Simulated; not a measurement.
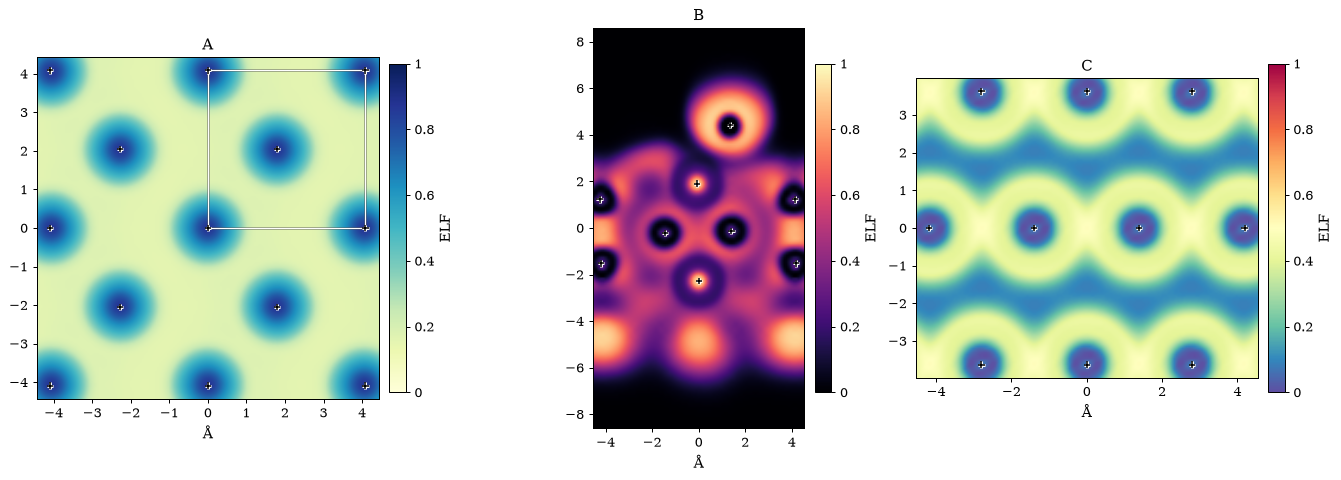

The ELF of 3 systems, each on a plane through atoms (crosses mark nuclei in the plane).

These are results of DFT PBEsol, scalar-relativistic, plane waves, PAW, not measurements.

System 1: Ge, the (001) plane of the calculation cell. Space group I4₁/amd; a structure from a database of computed crystals, not necessarily the ambient phase.

```
CELL_PARAMETERS angstrom
0.00000 0.00000 -2.79360
-2.56376 -2.56211 -1.39680
-10.25505 10.24845 0.00000
ATOMIC_POSITIONS crystal
Ge 0.25035 0.75000 0.06250
Ge 0.75035 0.75000 0.81250
Ge 0.25035 0.75000 0.56250
Ge 0.75035 0.75000 0.31250
Ge 0.74965 0.25000 0.43750
Ge 0.24965 0.25000 0.18750
Ge 0.74965 0.25000 0.93750
Ge 0.24965 0.25000 0.68750
```

System 2: Ag, the (100) plane of the conventional cell. Space group Cmcm; not relaxed (largest force 0.6 eV/Å).

```xyz
4
Lattice="0.0000 0.0000 -4.0862 0.0000 -4.0862 0.0000 -4.0862 0.0000 0.0000" Properties=species:S:1:pos:R:3 pbc="T T T"
Ag   -1.0215   -3.1847    0.0000
Ag   -1.0215   -1.1416   -2.0431
Ag   -3.0646   -0.9015    0.0000
Ag   -3.0646   -2.9446   -2.0431
```

System 3: Al8Cu4Br (slab), the (110) plane of the calculation cell, a cut from vacuum to vacuum. Computed without spin polarisation.

```
CELL_PARAMETERS angstrom
4.82785 0.00000 0.00000
-2.41392 4.23776 0.00000
0.00000 0.00000 26.12520
ATOMIC_POSITIONS crystal
Al 0.40932 0.81864 0.32536
Al 0.09068 0.18136 0.32536
Al 0.75000 0.50000 0.37704
Cu 0.75000 0.00000 0.40646
Cu 0.25000 0.00000 0.40646
Al 0.25000 0.50000 0.43588
Al 0.91475 0.82949 0.48911
Al 0.59703 0.19407 0.48594
Al 0.26374 0.52747 0.54121
Cu 0.26649 0.03025 0.56722
Cu 0.76376 0.03025 0.56722
Al 0.76056 0.52112 0.58992
Br 0.92969 0.85938 0.66301
```

### Match each panel to its system.

Panel A is system 2, Ag: the plane holds Ag. Ag–Ag (2.72 Å): the ELF is about 0.15 at the midpoint (no localised pair shows between them). Panel B is system 3, Al8Cu4Br: the plane holds Cu, Al and Br. Cu–Br (2.87 Å): the ELF is about 0.25 at the midpoint and 0.10 at its lowest between the atoms. Panel C is system 1, Ge: the plane holds Ge. Ge–Ge (2.79 Å): the ELF reaches about 0.50 near the midpoint.

Wall times: PBEsol single point (2 runs, 2 to 8 atoms), 9.4 s to 3 min each on 2 threads of Arm Neoverse V2; PBEsol relaxation (13 atoms), 5 min on 2 threads of Arm Neoverse V1. Launch command: `dft run input.yaml --threads 2 --pin off --max-ram 5120MiB --backend cpu --events-out ev --progress --plain --runs-dir out`. This isn't a like-for-like benchmark. The hosts were shared, so the times are rough. The program was a development build.
